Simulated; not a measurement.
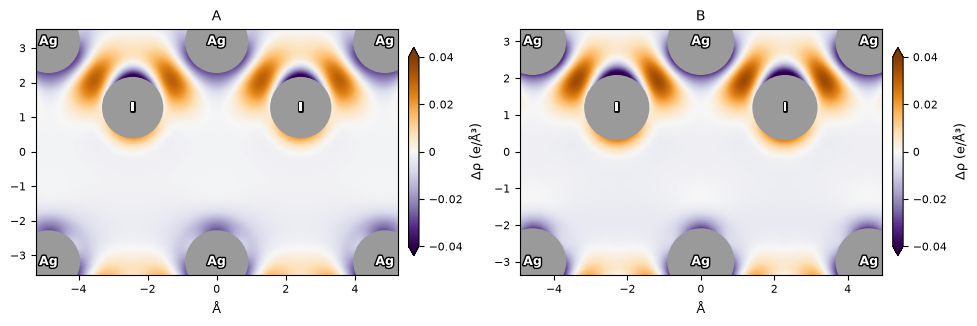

AgI: deformation density on the (010) plane of the conventional cell at two volumes, with the same fractional coordinates and one colour scale. Grey discs cover the cores.

Space group P4/nmm.

Theory: DFT PBE, scalar-relativistic, plane waves, PAW.

### Which panel is the larger cell, by how much, and what changes?

A is the larger cell: A has 120 % of the volume of B. From B to A, Ag–I goes from 2.91 to 3.10 Å, and Δρ at its midpoint from +0.032 to +0.027 e/Å³. The pressure is 0.6 GPa in B and −3.3 GPa in A. Bader charges in B: Ag +0.27 and I −0.27 e; in A: Ag +0.32 and I −0.32 e. The rearranged charge is 0.12 e an atom in B and 0.12 e in A. The scaled cell isn't relaxed: forces reach 1.0 eV/Å.

Run times: 32 s (base cell) and 34 s (scaled cell), on 1 thread of Intel(R) Xeon(R) Platinum 8375C CPU @ 2.90GHz (Ice Lake), with other jobs on the host.
